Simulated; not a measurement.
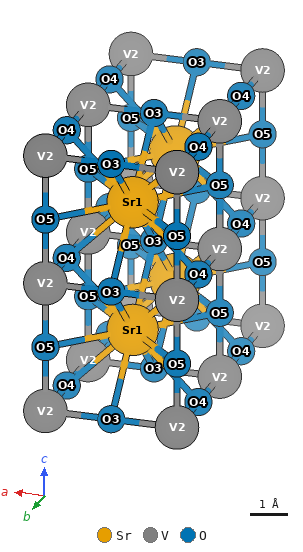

This is crystalline SrVO3 (built on the SrVO3-type type). Style: ball-and-stick. Shown: the cell of the calculation, repeated 1 × 2 × 2 with one cell outlined, from a free direction.

The calculation used an electronic-structure code, DFT r2SCAN, scalar-relativistic, plane waves, PAW. Settings: plane-wave cutoff 500 eV; k-point mesh 8 × 8 × 8; occupations gaussian; smearing width 0.05 eV; collinear spin.

Now this is done to it. All lengths are scaled by +2.3 % (volume +7.0 %), the atoms keeping their fractional coordinates. No relaxation follows.

The input:
```yaml
crystal:
  lattice:
    - [3.9279722764, 0.0, 0.0]
    - [0.0, 3.9279722764, 0.0]
    - [0.0, 0.0, 3.9279722764]
  atoms:
    - { symbol: Sr, position: [0.5, 0.5, 0.5] }
    - { symbol: V, position: [0.0, 0.0, 0.0], spin: 0.93 }
    - { symbol: O, position: [0.5, 0.0, 0.0] }
    - { symbol: O, position: [0.0, 0.5, 0.0] }
    - { symbol: O, position: [0.0, 0.0, 0.5] }
basis:
  ecutwfc: 500
  ecutrho_ratio: 4
kpoints:
  mp_grid: { grid: [8, 8, 8] }
hamiltonian:
  xc: r2scan
scf:
  occupations: { method: gaussian, width: 0.05 }
output:
  forces: true
  stress: true
  eigenvalues: true
  populations: true
magnetization:
  spin_polarized: true
```

Run as
```bash
dft run input.yaml --threads 4 --pin off --max-ram 7168MiB --backend cpu --events-out ev --progress --plain --runs-dir out
```

**What does the calculation give for the changed structure?**

Some distances before and after: O–Sr 2.716 → 2.777 Å, O–V 1.920 → 1.964 Å. The space group stays Pm-3m (No. 221). It costs 30.2 meV per atom. The pressure goes from 0.0 to −11.5 GPa. All forces vanish by symmetry. The absolute magnetisation per cell goes from 1.16 to 1.23 μB (net moment 1.00 and 1.00 μB). Both are metals.

Drawn alike, the variant:

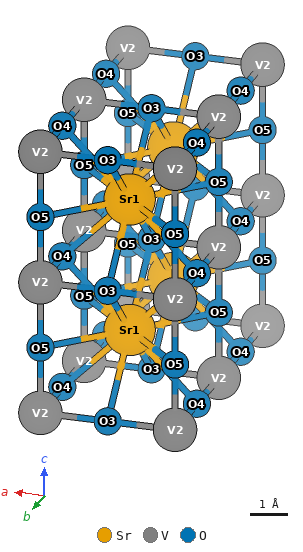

Cost: of two timed runs behind this (r2SCAN single point; inputs of 5 atoms), the shorter took 2.3 s of wall time and the longer 2.5 s, on 4 threads of AMD EPYC 9R45 (Zen 5). The hosts were shared, so the times are rough. The program was a development build.
